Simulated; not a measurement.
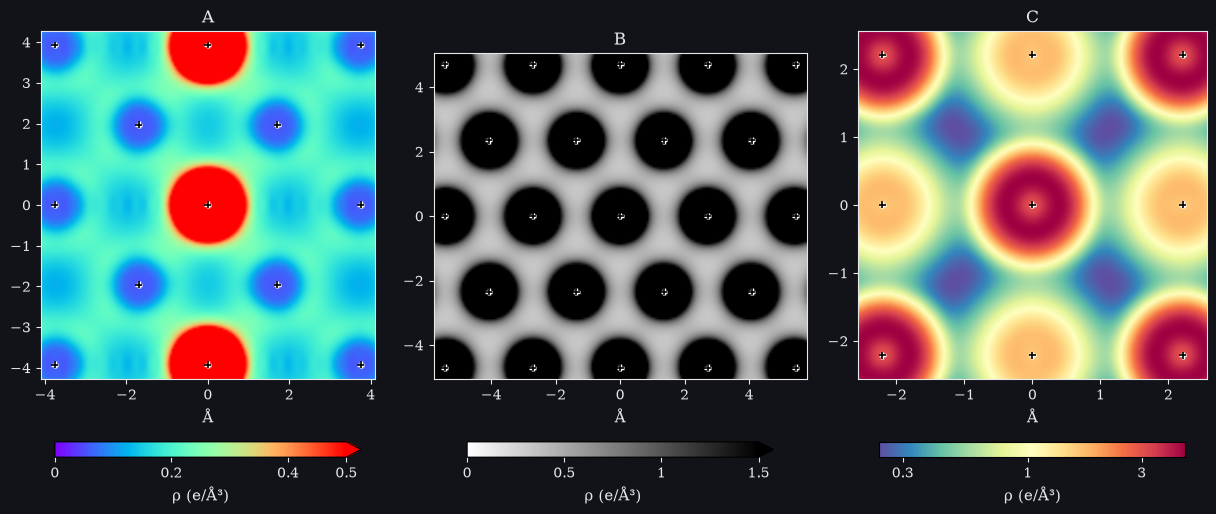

The valence charge density (pseudo) of 3 systems, each on a plane through atoms (crosses mark nuclei in the plane).

All numbers below come from an electronic-structure code, DFT r2SCAN, scalar-relativistic, plane waves, PAW.

System 1: Ta4C3, the (100) plane of the conventional cell. Space group Pm-3m; a cell that goes back to a database of computed crystals (as listed there, or changed since), not necessarily the ambient phase.

```
Ta C
1.0
     4.42479    0.00000    0.00000
     0.00000    4.42479    0.00000
     0.00000    0.00000    4.42479
Ta C
4 3
Direct
  0.00000 0.50000 0.50000
  0.50000 0.00000 0.50000
  0.50000 0.50000 0.00000
  0.00000 0.00000 0.00000
  0.50000 0.00000 0.00000
  0.00000 0.50000 0.00000
  0.00000 0.00000 0.50000
```

System 2: Ir, the (010) plane of the calculation cell. Space group Fm-3m; computed without spin polarisation.

System 3: Al3Cu, the (11̄0) plane of the conventional cell. Space group P4/mmm; a cell that goes back to a database of computed crystals (as listed there, or changed since), not necessarily the ambient phase; computed without spin polarisation.

```
Al Cu
1.0
     2.77841    0.00000    0.00000
     0.00000    2.77841    0.00000
     0.00000    0.00000    7.51340
Al Cu
3 1
Direct
  0.00000 0.00000 0.50000
  0.50000 0.50000 0.22612
  0.50000 0.50000 0.77388
  0.00000 0.00000 0.00000
```

Question: Match each panel to its system.

Answer: Panel A is system 3, Al3Cu: the plane holds Al and Cu. Al–Cu (2.60 Å): the density is about 0.26 e/Å³ at the midpoint. Panel B is system 2, Ir: the plane holds Ir. Ir–Ir (2.72 Å): ρ at the midpoint is about 0.44 e/Å³. Panel C is system 1, Ta4C3: the plane holds Ta and C. Ta–C (2.21 Å): ρ at the midpoint is about 0.58 e/Å³.

Wall times: r2SCAN cell relaxation (7 atoms), 29 s on 2 threads of virtual AMD Turin (Zen 5); r2SCAN single point (2 runs, 4 to 8 atoms), 36 s to 2.6 min each on one thread of Arm Neoverse V1. Launch command of the longest: `dft run input.yaml --threads 1 --pin off --max-ram 2560MiB --backend cpu --events-out ev --progress --plain --runs-dir out`. The times give a sense of scale, and aren't a controlled comparison. The hosts were shared, and the program was a development build.
